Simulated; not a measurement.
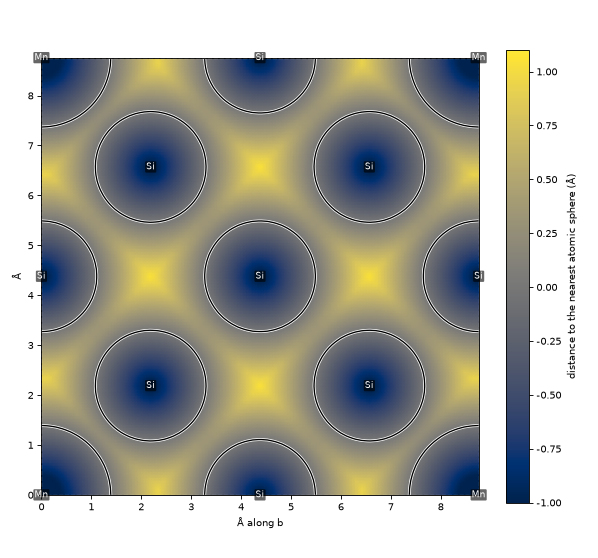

Map of the distance to the nearest atomic sphere in MnSi15C16 (I-43m, No. 217), computed on the section x = 0.000 (parallel to b and c; the dashed line is one cell). The black line marks the spheres' surfaces; positive values are empty space; unlabelled circles belong to atoms above or below the section.

Hard-sphere model; covalent radii (Cordero): Mn 1.39 Å, Si 1.11 Å, C 0.76 Å.

The cell is taken from the end point of a relaxation in a fixed cell with DFT PBE, scalar-relativistic, plane waves, PAW.

```cif
data_structure
_symmetry_space_group_name_H-M 'I-43m'
_symmetry_Int_Tables_number 217
_cell_length_a 8.7595
_cell_length_b 8.7595
_cell_length_c 8.7595
_cell_angle_alpha 90.000
_cell_angle_beta 90.000
_cell_angle_gamma 90.000
_cell_volume 672.10
loop_
_atom_site_label
_atom_site_type_symbol
_atom_site_symmetry_multiplicity
_atom_site_Wyckoff_symbol
_atom_site_fract_x
_atom_site_fract_y
_atom_site_fract_z
_atom_site_occupancy
Mn1 Mn 2 a 0.00000 0.00000 0.00000 1
Si1 Si 24 g 0.24991 0.99949 0.75009 1
Si2 Si 6 b 0.00000 0.50000 0.00000 1
C1 C 8 c 0.86840 0.13160 0.86840 1
C2 C 24 g 0.12417 0.12417 0.62473 1
```

Where is the largest hole in this section, and how large is it?

Answer. At 0.000, 0.250, 0.500 (fractional), where the distance reaches 1.08 Å; it is enclosed by 6 Si + 4 C. It is the largest hole of the crystal.

How much of the crystal lies outside the spheres?

Answer. About 62 % of the cell's volume, and 57 % of this section's area.

What can pass through?

Answer. The largest sphere that fits anywhere has a diameter of 2.16 Å; the largest that can travel through the crystal, about 1.4 Å.

Run time: the PBE relaxation behind this (32 atoms in its input) needed 91 s (wall time) on 4 threads of Arm Neoverse V1, with a peak memory of 1.2 GiB. Launch command: `dft run input.yaml --threads 4 --pin off --max-ram 8192MiB --backend cpu --events-out ev --progress --plain --runs-dir out`. The host was shared, so the time is rough. The program was a development build.
